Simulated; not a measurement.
A point defect in SiO2. A set of calculations on one system.

Supercell: a = 10.22 Å, b = 7.96 Å, c = 9.91 Å, α = 90.00°, β = 90.00°, γ = 90.00°.

Computed with an electronic-structure code, DFT PBE, scalar-relativistic, plane waves, PAW.

Core electrons are frozen (PAW), so the maps are meaningful between the atoms, not at the nuclei.

### 1. The defect

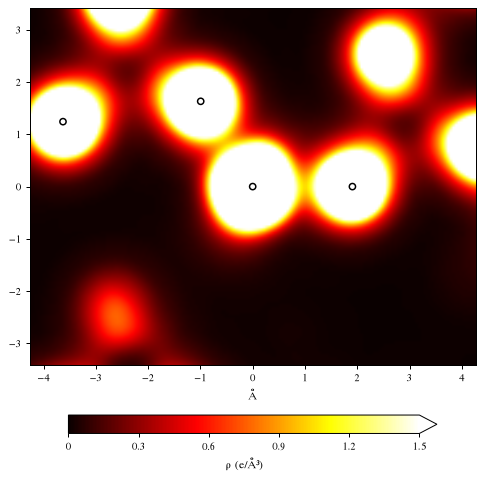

A point defect in SiO2, in a 48-site supercell (relaxed): valence pseudo-density, on a plane through the defect site (centre) and two of its neighbours; periodic copies of the defect may show near the edges. Circles mark nuclei.

Host space group Ima2; k mesh 1×2×1, Gaussian smearing of 0.05 eV; spin-polarised. The whole host distorts in the relaxation (its database cell isn't a minimum at this level), so more than the defect changes. Periodic copies of the defect are only 8.0 Å apart, so its states may overlap. The defect started at one place with small seeded moments; other sites and spin states weren't tried.

Which defect is it: Nb on a silicon site, an oxygen vacancy or interstitial Li?

Nb on a silicon site: the site holds an atom whose density differs from that of its host twins. Counted by group (filled d shells left out), the cell holds 1 valence electron more than the perfect one.

### 2. Spin

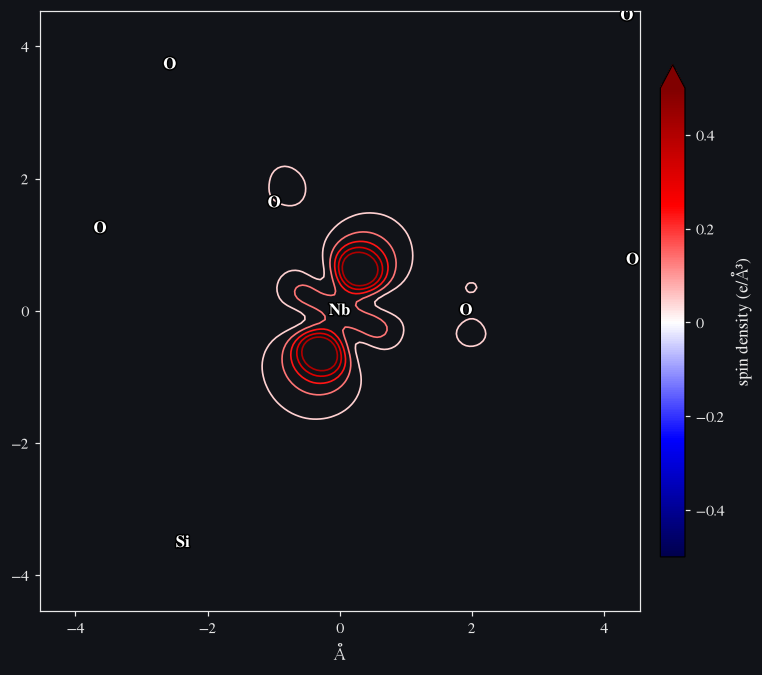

Nb on a silicon site in SiO2 (48-site supercell, relaxed). Spin density (up less down): a map on a plane through the defect site (centre) and two of its neighbours; periodic copies of the defect may show near the edges.

How large is the moment, and where does it sit?

The supercell carries 1.0 μB. The unpaired spin is localised: over 95 % of it stands above the even share that like atoms far from the site hold, and about 95 % lies on the five atoms within 2.0 Å of the site, out of 48. The largest shares are on the Nb atom at the site (65 %) and four O atoms 1.9 Å from the site (30 % together). Shares are sums over atomic cells sized by the Bader volumes, so neighbours' cells catch the tails of the central atom's orbitals, and their own moments can be near zero or opposite.

### 3. States near the Fermi level

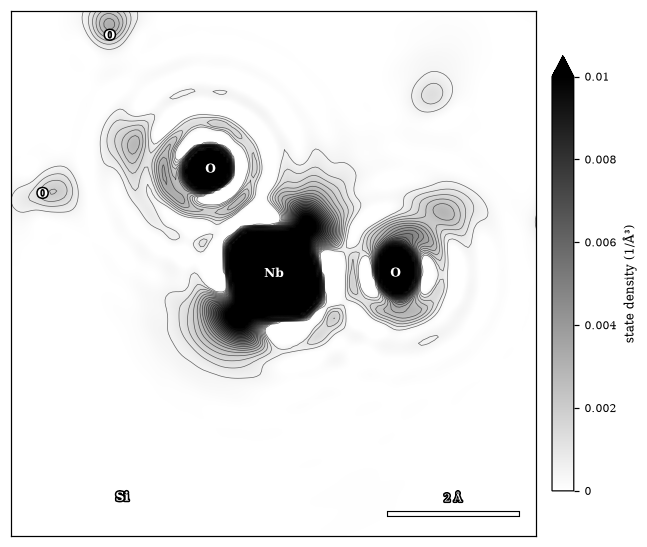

Nb on a silicon site in SiO2 (48-site supercell, relaxed). Density of the Kohn–Sham states between +0.46 and +0.52 eV from the Fermi level (set midway between the highest filled and lowest empty level), scaled to one electron: a map on a plane through the defect site (centre) and two of its neighbours; periodic copies of the defect may show near the edges.

Is this a localised defect state, and where does it sit?

The state is localised: over 95 % of it stands above the even share that like atoms far from the site hold, and about 95 % lies on the five atoms within 2.0 Å of the site, out of 48. The largest shares are on the Nb atom at the site (55 %) and four O atoms 1.9 Å from the site (40 % together).
- Shares are sums over atomic cells sized by the Bader volumes.
- Projected on a minimal set of atomic orbitals, a measure other than the cells, its character is Nb 4d (70 %) and O 2p (20 %).
- The window holds 1 spin-orbital, empty, all of one spin.
- The perfect supercell's gap on this k mesh is 5.7 eV (semilocal functionals narrow gaps, and a coarse mesh can miss the band edges).

### 4. Another window

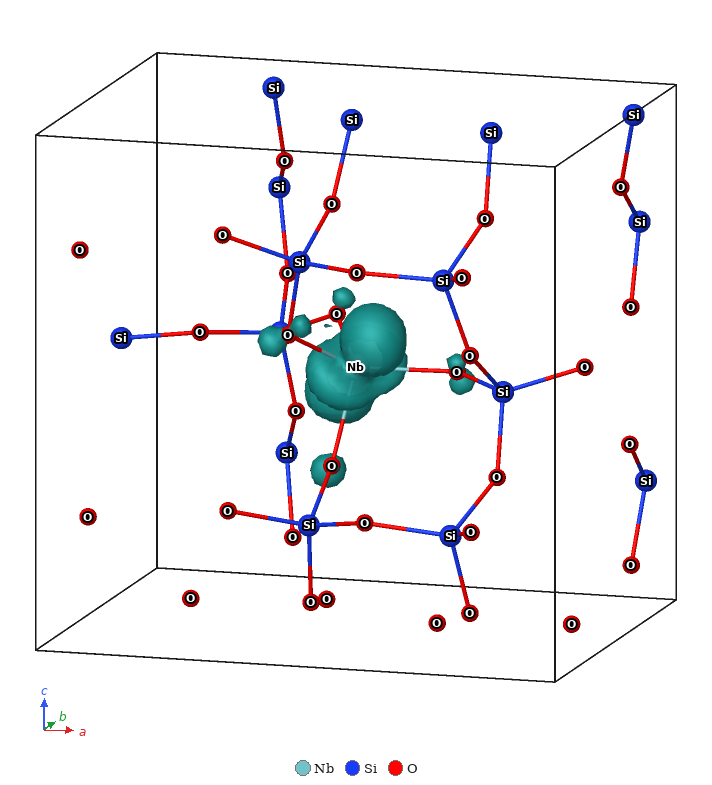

Nb on a silicon site in SiO2 (48-site supercell, relaxed). Density of the Kohn–Sham states between −0.52 and −0.46 eV from the Fermi level (set midway between the highest filled and lowest empty level), scaled to one electron: teal surface at 0.06 1/Å³, in the supercell (defect at the centre) seen slightly off an axis.

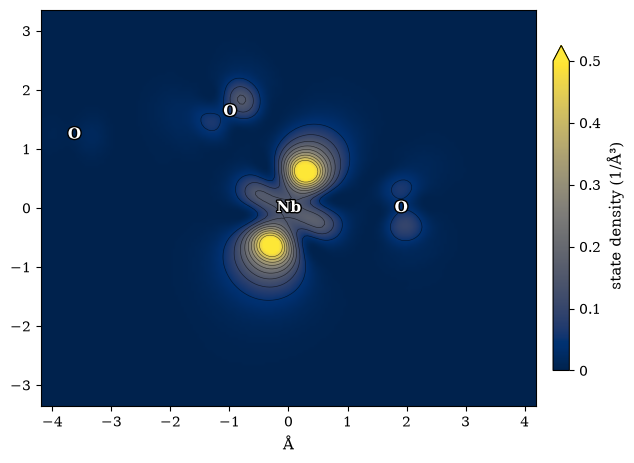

Second picture: a map on a plane through the defect site (centre) and two of its neighbours; periodic copies of the defect may show near the edges.

Describe this state.

The state is localised: over 95 % of it stands above the even share that like atoms far from the site hold, and about 95 % lies on the five atoms within 2.0 Å of the site, out of 48. The largest shares are on the Nb atom at the site (55 %) and four O atoms 1.9 Å from the site (35 % together).
- Shares are sums over atomic cells sized by the Bader volumes.
- Projected on a minimal set of atomic orbitals, a measure other than the cells, its character is Nb 4d (70 %) and O 2p (20 %).
- The window holds 1 spin-orbital, filled, all of one spin.
- The perfect supercell's gap on this k mesh is 5.7 eV (semilocal functionals narrow gaps, and a coarse mesh can miss the band edges).

### 5. Changing the charge

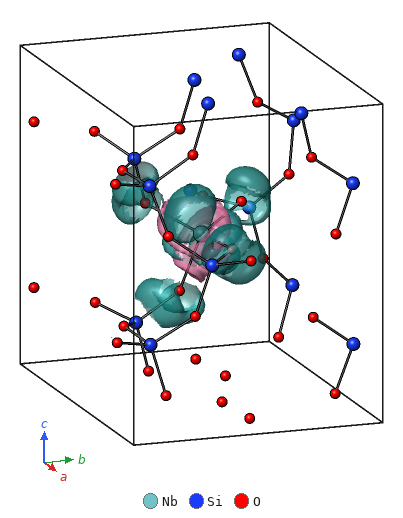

Nb on a silicon site in SiO2 (48-site supercell, charge +1 at the neutral defect's positions). Change of density from the neutral defect, for each electron removed, positive where density is lost: teal surfaces at +0.015 and pink ones at −0.015 1/Å³, in the supercell (defect at the centre) seen slightly off an axis (the regions close to the nuclei are left out). Cores are masked to 1.0 Å (Nb), 0.8 Å (Si) and 0.6 Å (O).

Host space group Ima2; k mesh 1×2×1, Gaussian smearing of 0.05 eV; spin-polarised; the charge is compensated by a uniform background, with no correction for the cell's size. The whole host distorts in the relaxation (its database cell isn't a minimum at this level), so more than the defect changes. The Nb atom has relaxed 0.6 Å away from where it was put; distances are from its end position. Periodic copies of the defect are only 8.0 Å apart, so its states may overlap. The defect started at one place with small seeded moments; other sites and spin states weren't tried.

Where does the charge come from or go?

The map is the change of the whole density, so it holds the host's screening as well as the carrier: about 70 % of it stands above the even share that like atoms far from the site hold, and about 65 % lies on the five atoms within 2.0 Å of the site, out of 48. The largest shares are on the Nb atom at the site (20 %) and four O atoms 1.9 Å from the site (45 % together).
- Shares are sums over atomic cells sized by the Bader volumes.
- The moment goes from 1.0 to 0.0 μB.
- The moment changes by about one μB, so the electron removed is of one spin; this alone doesn't say whether it belongs to the defect or to a host band.

Run times: 5 timed runs behind this (inputs of 48 atoms) took 8.8 s to 5.7 min of wall time each (median 4 min), on 4 threads of Arm Neoverse N1. Launch command: `dft run input.yaml --threads 4 --pin off --max-ram 10240MiB --backend cpu --events-out ev --progress --plain --runs-dir out`. The machines were shared, so the times are rough. The program was a development build.
